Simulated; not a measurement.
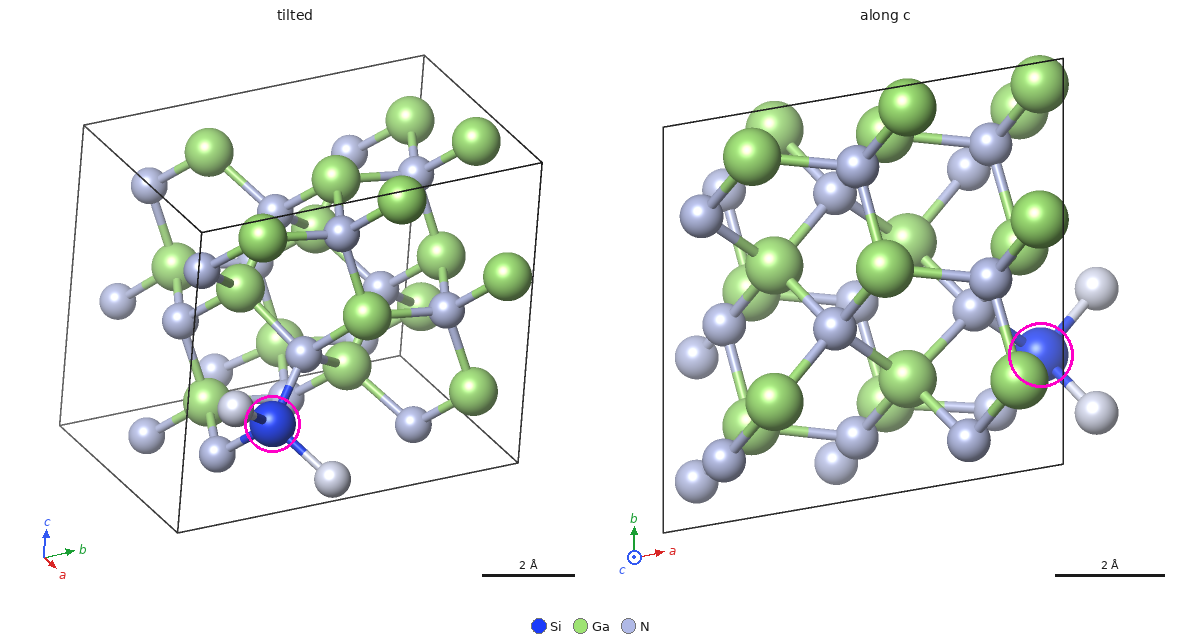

A ball-and-stick rendering, viewed slightly off an axis and along the c axis. The parallelepiped is the simulation cell. The neighbours of the ringed atom that lie outside the box are added in fainter colours.

Edges and angles: a = 7.653 Å, b = 7.653 Å, c = 7.653 Å, α = 78.22°, β = 78.22°, γ = 78.22°.

Pairs joined by sticks: Ga–N up to 2.48 Å, N–Si up to 2.11 Å (cut-off distances).

The composition is Ga₁₇SiN₁₈.

**State the lattice type.**

Rhombohedral (trigonal R) lattice; the crystal system is trigonal.

**Describe the circled atom and its bonds.**

It is the only silicon atom in the cell, bonded to four N in a tetrahedral arrangement at about 1.8 Å.

**What is the coordination of Ga?**

Each Ga has four N in a tetrahedral arrangement at about 2.0 Å.

**What is the topology of the bonding, in broad terms?**

The bonds build a three-dimensional framework.

Source of the structure: a structure listed in the Materials Project, repeated into a supercell with a point defect put in. The atoms were relaxed in a fixed cell with the program, DFT PBE, scalar-relativistic, plane waves, PAW.

The PBE relaxation behind this (36 atoms in its input) needed 2.2 min (wall time) on 4 threads of AMD EPYC (Zen 3), with a peak memory of 1.8 GiB. Launch command: `dft run input.yaml --threads 4 --pin off --max-ram 8192MiB --backend cpu --events-out ev --progress --plain --runs-dir out`. The host was shared, and the program was a development build.
